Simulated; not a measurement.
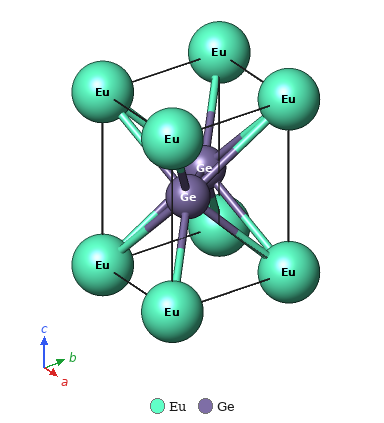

The figure gives a ball-and-stick picture of the atoms, viewed slightly off an axis. The parallelepiped is the unit cell.

EuGe₂, a = 4.417 Å, b = 4.417 Å, c = 4.215 Å, α = 90.00°, β = 90.00°, γ = 120.00°. Within 0.01 Å the space group is P6/mmm (No. 191), primitive hexagonal: AlB₂ type. The starting point was a structure listed in the Materials Project. Earlier steps of the study, as a rule a relaxation of our own, may have changed the cell and positions, so they can lie some per cent off the listed ones. It was the input of a calculation with the program.

This one geometry was computed with an electronic-structure code (DFT, plane waves, PAW) at three levels of theory: PBEsol, r2SCAN and LDA.

Q: Which level gives the highest pressure at this volume, and what does that say about its equilibrium volume?

A: Highest: r2SCAN (-0.9 GPa), which points to the largest equilibrium volume. Lowest, with the smallest volume: LDA (-5.1 GPa). Levels within 0.5 GPa of each other can't be told apart.

Q: How does the band gap change with the level of theory?

A: All levels give a metal.

Q: Collect the results in a table.

A:
| level | cutoff (eV) | k-mesh of the run's cell | gap (eV) | pressure (GPa) | absolute moment (μB/atom) |
| --- | --- | --- | --- | --- | --- |
| PBEsol | 420 | 10×10×8 | metal | -3.1 | 2.32 |
| r2SCAN | 500 | 10×10×8 | metal | -0.9 | 2.34 |
| LDA | 420 | 10×10×8 | metal | -5.1 | 2.31 |

Gaps are taken on the k-mesh, the band path or extra points of each run.

Wall time of the runs with 3 atoms in the input: PBEsol single point, 18 s; LDA single point, 20 s; r2SCAN single point, 74 s. They ran on 2 threads of Arm Neoverse V1. Launch command: `dft run input.yaml --threads 2 --pin off --max-ram 2662MiB --backend cpu --events-out ev --progress --plain --runs-dir out`. The times give a sense of scale, and aren't a controlled comparison. The hosts were shared, and the program was a development build.
